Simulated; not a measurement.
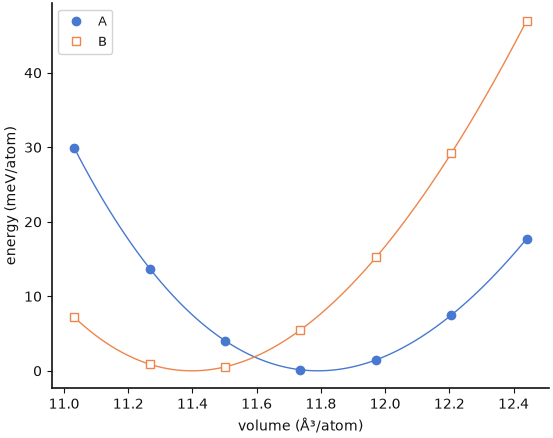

The figure compares two calculations of the energy against volume, each curve from its own zero. The first is for AlNi, space group Cmmm (No. 65).

The cell holds 2 atoms.

Method: all-electron LAPW DFT, collinear spins; energies at scaled volumes of the given cell, shape and fractions fixed, counted from the fit's minimum, third-order Birch-Murnaghan fit. Level: r2SCAN, collinear spin.

```tsv
setting	value
k mesh	10×10×9
occupations	Fermi–Dirac
smearing width	0.05 eV
potentials	all electron LAPW, scalar relativistic
program settings	basis error eV/atom 0.001
```

In the second, the level changes from r2SCAN to LDA.

**Which of A and B is the second calculation, and what did the change do?**

B. The equilibrium volume falls from 11.79 to 11.40 Å³/atom (−3.3 %) and the bulk modulus rises from 174 to 185 GPa (+6.3 %).

For both, limits of the calculation: the program warns: seeded moment not kept; the atomic fractions, and in a volume scan the shape, are frozen while scaling, which makes layered, chain and framework solids too stiff.

V0 and the bulk modulus come from third-order Birch–Murnaghan fits.

Wall time of the runs with 2 atoms in the input: LDA equation of state, 4.2 min; r2SCAN equation of state, 7.2 min. They ran on 2 threads of Intel Xeon Platinum 8175M (Skylake/Cascade Lake). The times give a sense of scale, and aren't a controlled comparison. The hosts were shared, so the times are rough. The program was a development build.
